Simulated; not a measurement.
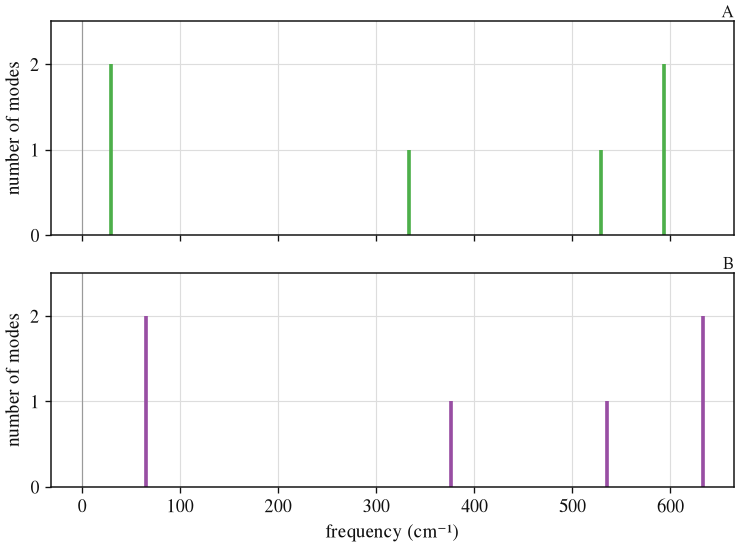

The figure compares two calculations of the zone-centre optical phonon frequencies (the three acoustic modes are left out). The first is for AgB₂, space group P6/mmm (No. 191).

Cell as given: a = 2.986 Å, b = 2.986 Å, c = 3.886 Å, α = 90.00°, β = 90.00°, γ = 120.00°; 3 atoms.

How it was computed, with an electronic-structure code: harmonic phonon frequencies at the zone centre with atoms at rest in the given cell, without the long-range term of polar modes, the three translations left out, imaginary frequencies are negative; plane waves with PAW datasets, Γ-centred k mesh. Level: PBEsol, no spin polarisation.

```
       setting            value
   wave cutoff           420 eV
        k mesh         18×18×10
   occupations      Fermi–Dirac
smearing width          0.15 eV
      pressure            5 GPa
 phonon method  linear response
```

In the second, the cell is compressed by 4.8 % in volume, to 9.52 Å³/atom, with shape and atoms relaxed (pressure 15 GPa against 5).

**Which of A and B is the second calculation, and what did the change do?**

B. The highest mode rises from 593.6 to 633.3 cm⁻¹ (+6.7 %) and the lowest optical mode rises from 30.1 to 66.0 cm⁻¹ (+119 %). The shift of the highest mode amounts to a Grüneisen parameter of 1.31.

For both, limits of the calculation: metal sensitive to the k mesh.

Cost: two timed runs behind this (PBEsol phonon) took 2.1 min of wall time each, on one thread of Arm Neoverse V1. Launch command: `dft run input.yaml --threads 1 --pin off --max-ram 3072MiB --backend cpu --events-out ev --progress --plain --runs-dir out`. The hosts were shared with other jobs. The program was a development build.
